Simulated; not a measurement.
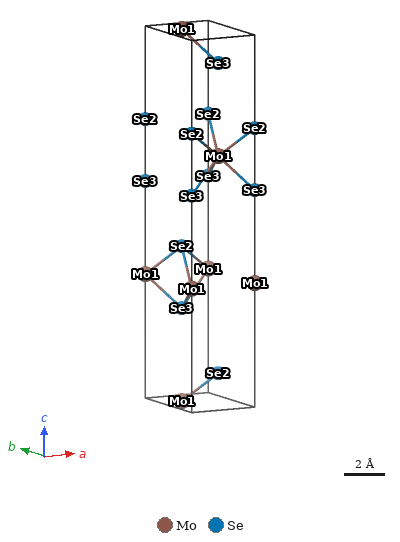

*The input geometry (ball-and-stick view of the cell 3 times as large as that of the calculation, set on its symmetry axes, seen at an oblique angle; atoms are numbered from 1 in the order of the input).*

Near neighbours in the crystal (not all of them lie inside the picture): Mo has 6 Se at 2.51 to 2.52 Å; Se has 3 Mo at 2.51 to 2.52 Å.

Field-gradient calculation of MoSe₂

- system: MoSe₂ (R3m, 3 atoms in the cell)
- method: DFT, LDA, PAW with the program's default frozen-core files, scalar-relativistic, no spin polarisation

The structure derives from an entry of the Crystallography Open Database. It belongs to a series of runs on one base structure; here: zz strain of +2 %, PAW files. Figures and captions count atoms from 1; the log counts them from 0 in places.

Input
```yaml
crystal:
  lattice:
    - [1.6460009463, 0.9503190894, 6.59328]
    - [-1.6460009463, 0.9503190894, 6.59328]
    - [0.0, -1.9006381789, 6.59328]
  atoms:
    - { symbol: Mo, position: [0.6667, 0.6667, 0.6667] }
    - { symbol: Se, position: [0.2503666667, 0.2503666667, 0.2503666667] }
    - { symbol: Se, position: [0.4167, 0.4167, 0.4167] }
kpoints:
  mp_grid: { grid: [13, 13, 13] }
scf:
  occupations: { method: fermi_dirac, width: 0.08 }
hamiltonian:
  xc: lda
  pseudopotentials: { kind: paw }
output:
  forces: true
  stress: true
  eigenvalues: true
  efg: { contact_densities: true }
  write_density: true
  write_potential: true
  elf: true
  volumetric_format: npy
```

Launched with:
```bash
dft run input.yaml --threads 1 --pin off --max-ram 6144MiB --backend cpu --events-out ev --progress --plain --runs-dir out
```

The program's output
```
basis.fft_grid_basis auto: the FFT boxes are laid along the combinations [[1, -1, 0], [0, 1, 0], [0, -1, 1]] of the cell's own vectors, 3.292, 6.862 and 3.292 Å long. The dense box has 24×48×24 points. Along the cell's own vectors, as sized, it would have 48×48×48, 4.00 times as many. Of the 6 symmetry operations that the crystal satisfies within crystal.symmetry.tolerance (time reversal apart; of a slab, those that keep its plane) the dense box along the cell's own vectors carries 6, and the one as laid loses 4 of those. basis.fft_grid_basis: typed keeps the cell's own vectors: state it where this run's energies or levels are differenced outside the engine with another run's, or held beside a run that keeps those vectors. Those combinations have planes normal to reciprocal vector 3, as the cell's own vectors have. Each planar average written beside output.write_density, output.write_potential has a row for each plane of the box: 24. The volumetric files lie along those combinations, not along the cell's own vectors: a cube or XSF file states them, and fields.json those of NumPy files.
Mo: output.efg is read without spin–orbit coupling, which moves field gradients at and beside such atoms by some per cent and up to a factor of two; PAW files take it under magnetization.noncollinear and magnetization.spin_orbit
Engine: dft, x86_64-unknown-linux-gnu
Pseudopotentials: kind: paw
Pseudopotential: Mo, paw, valence charge 14, recommended cutoff 420 eV (normal), Mo.paw
Pseudopotential: Se, paw, valence charge 16, recommended cutoff 420 eV (normal), Se.paw
Functional definition: SPW92
  exchange = slater_x
  correlation = pw_c
Crystal: 3 atoms, lattice volume = 61.880 Å³
Basis set: ecut = 420 eV, 1241 PW (Γ), FFT grids on a1−a2, a2, −a2+a3
Bands: 28, of which v1, the nominal top of the filled ones, is band 23 counted from 1 (22 counted from 0)
Symmetry: 6 space group operations
Space group: R3m (ITA 160), of the structure as read, at distance tolerance 4.0e-5 Å
k-points: 231 of 2197 (time reversal used)
Non-local potential: Mo, projectors of the file, l = 0: 3, l = 1: 2, l = 2: 2, l = 3: 1
Non-local potential: Se, projectors of the file, l = 0: 2, l = 1: 2, l = 2: 3, l = 3: 1
PAW form: soft (Blöchl's): semilocal exchange-correlation on the pseudo side does not see the compensation charge
PAW frozen core: Mo, regenerated for the run's functional, and the local potential with it (the file was generated under x = pbe(κ = 0.804, μ = 0.2195149727645171), c = pbe(β = 0.06672455060314922))
PAW frozen core: Se, regenerated for the run's functional, and the local potential with it (the file was generated under x = pbe(κ = 0.804, μ = 0.2195149727645171), c = pbe(β = 0.06672455060314922))
PAW one-centre angular grid: Mo, 590 points (default); XC on 64 Gauss nodes
PAW one-centre angular grid: Se, 590 points (default); XC on 64 Gauss nodes
Initial density: superposition of atomic densities (neutral atoms: chi_scale 0, normalization atom), corrected by the library's trained network
Initial wavefunctions: pseudopotential atomic-orbital guess
Functional: x = slater, c = lda
SCF iter   1: F=—  HF=-15611.530977 eV  |F-HF|=—  |Δ(HF+E_count)|=         —  Δρ=7.16e-3  dr2=1.49e-2  ethr=1.77e-3  ⟨swp⟩=5.6  Hψ=25390  notcnv=0
preconditioner: auto → Resta (q_TF=auto, 2.597 Å⁻¹)  ε∞=6.4  [insulator: Δε(μ)=0.957 eV  Ē_g=8.633 eV  σ=0.080 eV  W_gap=0.99  n_scr=22 (ndim 8)  ℏωp=20.0 eV  f_vac=0.074  D(μ)=0.00/eV (n_scr^D=0)  ε∞_Penn≈6.4]
SCF iter   2: F=—  HF=-15611.531403 eV  |F-HF|=—  |Δ(HF+E_count)|=   4.26e-4  Δρ=3.74e-3  dr2=3.96e-3  ethr=3.23e-5  ⟨swp⟩=2.0  Hψ=9080  notcnv=0
SCF iter   3: F=—  HF=-15611.531514 eV  |F-HF|=—  |Δ(HF+E_count)|=   1.11e-4  Δρ=1.90e-3  dr2=1.04e-3  ethr=8.60e-6  ⟨swp⟩=2.6  Hψ=8555  notcnv=0
SCF iter   4: F=—  HF=-15611.531566 eV  |F-HF|=—  |Δ(HF+E_count)|=   5.26e-5  Δρ=2.22e-4  dr2=2.01e-5  ethr=2.27e-6  ⟨swp⟩=2.1  Hψ=8072  notcnv=0
SCF iter   5: F=—  HF=-15611.531565 eV  |F-HF|=—  |Δ(HF+E_count)|=   1.34e-6  Δρ=9.11e-5  dr2=6.65e-6  ethr=4.37e-8  ⟨swp⟩=2.0  Hψ=11500  notcnv=0
SCF iter   6: F=—  HF=-15611.531565 eV  |F-HF|=—  |Δ(HF+E_count)|=   2.49e-7  Δρ=2.75e-5  dr2=7.41e-7  ethr=1.45e-8  ⟨swp⟩=2.0  Hψ=11277  notcnv=0
SCF iter   7: F=-15611.531565 eV  HF=-15611.531565 eV  |F-HF|=1.14e-8  |Δ(HF+E_count)|=   9.45e-8  Δρ=7.22e-6  dr2=6.97e-8  ethr=2.17e-10  ⟨swp⟩=6.4  Hψ=45192  notcnv=0
SCF 1 converged in 7 iterations: F = -15611.531565 eV  dr2 = 6.97e-8
  greatest PAW one-centre occupation: 1.000 electrons in one spin orbital (limit 2), on the Se atom at site 1 (counted from 0), in its partial waves of l = 2
SCF converged after 7 iterations
Free energy (F): -15611.531565 eV
Harris-Foulkes:  -15611.531565 eV  (|F-HF|=1.14e-8)
Internal energy: -15611.531480 eV  (E = F + TS)
E sigma→0 (E₀):  -15611.531523 eV
Entropy (-TS):   -0.000084 eV (-0.028 meV/atom)
Fermi energy:    12.132465 eV
--- Per-component energies (eV) ---
  E_band       = -848.037335
  E_kinetic    = 681.786479
  E_local      = -6196.359211  (includes V_loc(G=0)·N_el)
  E_nonlocal   = -1029.608653
  E_hartree    = 2922.305891
  E_xc         = -390.934248
  E_vxc        = -427.361248  (∫ρ·V_xc dr)
  E_paw        = -6743.740709  (= ΣΔE_a)
  E_vpaw       = 278.882876  (= ΣTr[D̂ρ^β])
  E_aug_tail   = -0.001185  (compensation charges beyond the density's cutoff)
  E_ewald      = -4859.887386
  E_core_change = 4.907541  (= ΣΔE_core)
  E_smearing   = -0.000084  (= −TS)
  E_closure    = -0.000000  (closes the sum)
  Σ components = -15611.531565   (vs F -15611.531565, Δ=0.00e0)
--- Forces (eV/Å), atoms counted from 1 ---
  atom   1  Mo     0.00000000    -0.00000000     0.10106310
  atom   2  Se    -0.00000000     0.00000000    -0.03388674
  atom   3  Se    -0.00000000     0.00000000    -0.06720944
  max |Σ_I F_I| component: 3.31e-5 eV/Å
--- Stress (GPa, compression-positive) ---
       -3.119827       0.000000       0.000000
        0.000000      -3.119827      -0.000000
        0.000000      -0.000000      -1.477261
  P = ⅓ Tr σ = -2.5723 GPa (-25.723 kbar)
--- PAW observables at the nuclei: V_zz in 10²¹ V/m², potentials from the cell's mean, atoms counted from 1 ---
  atom   1  Mo V_zz =    -7.276871   η = 0.0000   by run symmetry: allowed
            electrostatic potential = -6352.442377 V   contact ρ = 592707.154388 e/Å³
  atom   2  Se V_zz =   -10.299206   η = 0.0000   by run symmetry: allowed
            electrostatic potential = -4713.638539 V   contact ρ = 261632.254335 e/Å³
  atom   3  Se V_zz =   -10.392357   η = 0.0000   by run symmetry: allowed
            electrostatic potential = -4713.635685 V   contact ρ = 261632.309201 e/Å³
--- Band table (eV; the first three rows and the last of 231) ---
  k-point 0: bands = ["-49.2962", "-36.1636", "-36.1636", "-36.1622", "-36.1622", "-36.1270", "-36.1270", "-36.1248", "-36.1248", "-36.1125", "-36.1090", "-23.5245", "-23.3278", "-23.3278", "-3.1168", "-1.7808", "5.3451", "9.1190", "9.1190", "10.1284", "10.1284", "10.6897", "10.7955", "14.2132", "14.2132", "14.6046", "14.6046", "16.8179"]
  k-point 1: bands = ["-49.2949", "-36.1636", "-36.1633", "-36.1621", "-36.1619", "-36.1271", "-36.1271", "-36.1249", "-36.1248", "-36.1123", "-36.1088", "-23.5210", "-23.3437", "-23.3314", "-3.0330", "-1.7428", "5.4511", "8.9083", "9.2040", "9.7323", "9.9899", "10.6835", "11.0266", "14.0247", "14.1554", "14.3339", "14.4860", "17.3194"]
  k-point 2: bands = ["-49.2910", "-36.1635", "-36.1626", "-36.1621", "-36.1612", "-36.1273", "-36.1272", "-36.1251", "-36.1249", "-36.1120", "-36.1085", "-23.5113", "-23.3874", "-23.3413", "-2.7911", "-1.6333", "5.7426", "8.3765", "9.0606", "9.4453", "9.6516", "10.6641", "11.0078", "13.4076", "13.9368", "14.1742", "14.6299", "18.1508"]
  k-point 230: bands = ["-49.2949", "-36.1636", "-36.1633", "-36.1621", "-36.1619", "-36.1272", "-36.1271", "-36.1248", "-36.1247", "-36.1122", "-36.1090", "-23.5211", "-23.3437", "-23.3314", "-2.8287", "-2.0538", "6.3789", "8.3949", "8.8918", "9.1895", "10.0142", "10.1719", "11.6102", "14.0408", "14.2743", "14.3367", "14.4604", "17.8221"]
```

File rho_z.tsv
```
# z_ang	rho[e/angstrom^3]
# format = dft-planar-average/11
# lattice	1.646000946	0.950319089	6.593280000
# lattice	-1.646000946	0.950319089	6.593280000
# lattice	0.000000000	-1.900638179	6.593280000
# sites	3
# site	42	0.000000000	-0.000000000	13.187219328
# site	34	0.000000000	-0.000000000	4.952212609
# site	34	0.000000000	-0.000000000	8.242259328
0.000000	2.457469e-1
0.285907	2.894776e-1
0.571813	3.820787e-1
0.857720	5.421858e-1
1.143627	7.713316e-1
1.429534	1.018392e0
1.715440	1.196276e0
2.001347	1.270514e0
2.287254	1.296075e0
2.573160	1.321794e0
2.859067	1.310344e0
3.144974	1.209273e0
3.430881	1.045759e0
3.716787	8.932424e-1
4.002694	7.885224e-1
4.288601	7.216896e-1
4.574507	6.711518e-1
4.860414	6.199422e-1
5.146321	5.565914e-1
5.432228	4.783285e-1
5.718134	3.934707e-1
6.004041	3.171632e-1
6.289948	2.631021e-1
6.575854	2.384477e-1
```

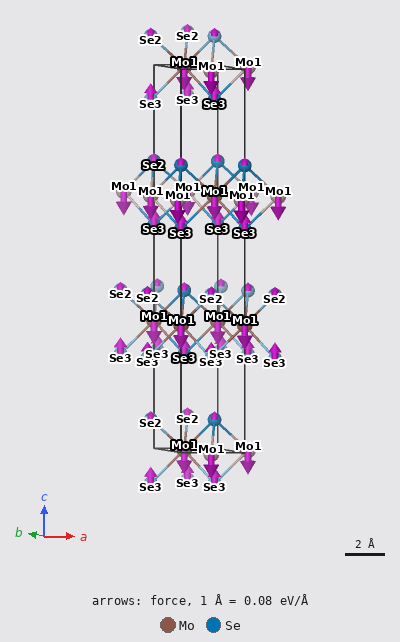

*Forces on the atoms as pink arrows (ball-and-stick view of the cell 3 times as large as that of the calculation, set on its symmetry axes, seen at an oblique angle; neighbours outside the cell are drawn fainter; atoms are numbered from 1 in the order of the input).*

The largest act on Mo1 (0.10 eV/Å); Se3 (0.07 eV/Å); Se2 (0.03 eV/Å). The geometry is not a stationary point of this energy.

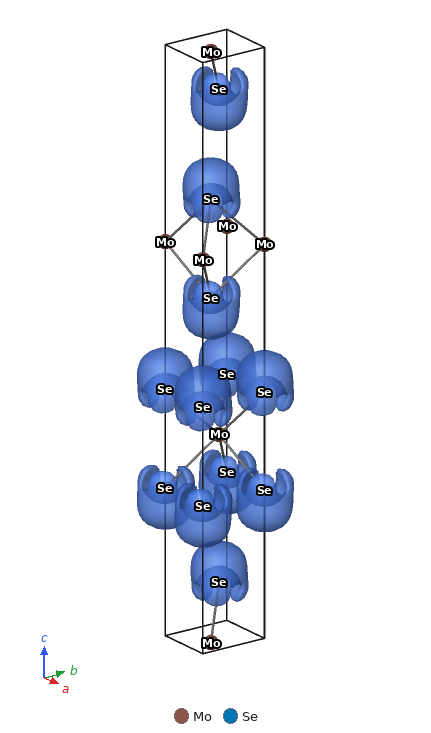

*Isosurface of the ELF at 0.75 (blue), seen slightly off an axis. Core shells and regions of very low density are left out. Sticks mark near contacts. The outline is the cell set on symmetry axes.*

Values along the shortest contacts: Mo–Se (2.51 Å): the ELF is about 0.50 at the midpoint. Core electrons are frozen (PAW), so the fields are smoothed inside the atomic spheres.

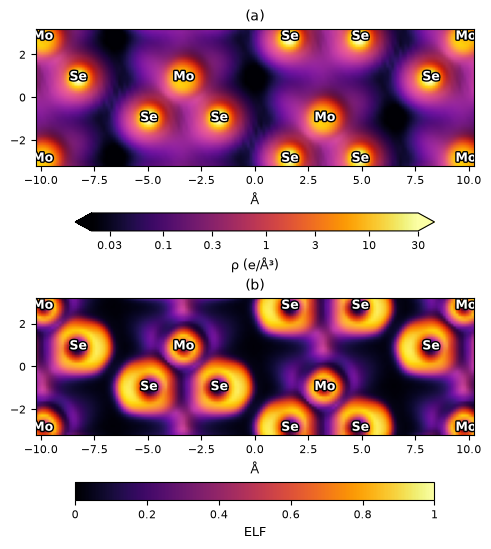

*(a) valence charge density (pseudo); (b) ELF on the (110) plane of the conventional cell.*

Mo–Se (2.51 Å): ρ at the midpoint is about 0.54 e/Å³; the ELF is about 0.50 at the midpoint. Away from the nuclei the density in this plane falls to 0.01 e/Å³ at its lowest. The strong features right at Mo lie inside the PAW spheres (semicore, d or f shells) and say nothing about bonding.

Key numbers

- outcome: converged
- space group (tolerance 0.01 Å): R3m (160)
- electrons treated: 46
- free energy: −15611.5316 eV
- Fermi energy: 12.132 eV
- pressure: −2.57 GPa
- field gradient V_zz (10²¹ V/m²): Mo −7.28, Se −10.30, Se −10.39
- largest force (length of the vector): 0.101 eV/Å
- hardware: 1 thread of Intel Xeon (Sapphire Rapids), 64 GiB of memory available, shared host
- wall time: 33 s
- peak memory: 0.7 GiB

The program warns: the field gradients leave out spin–orbit coupling.
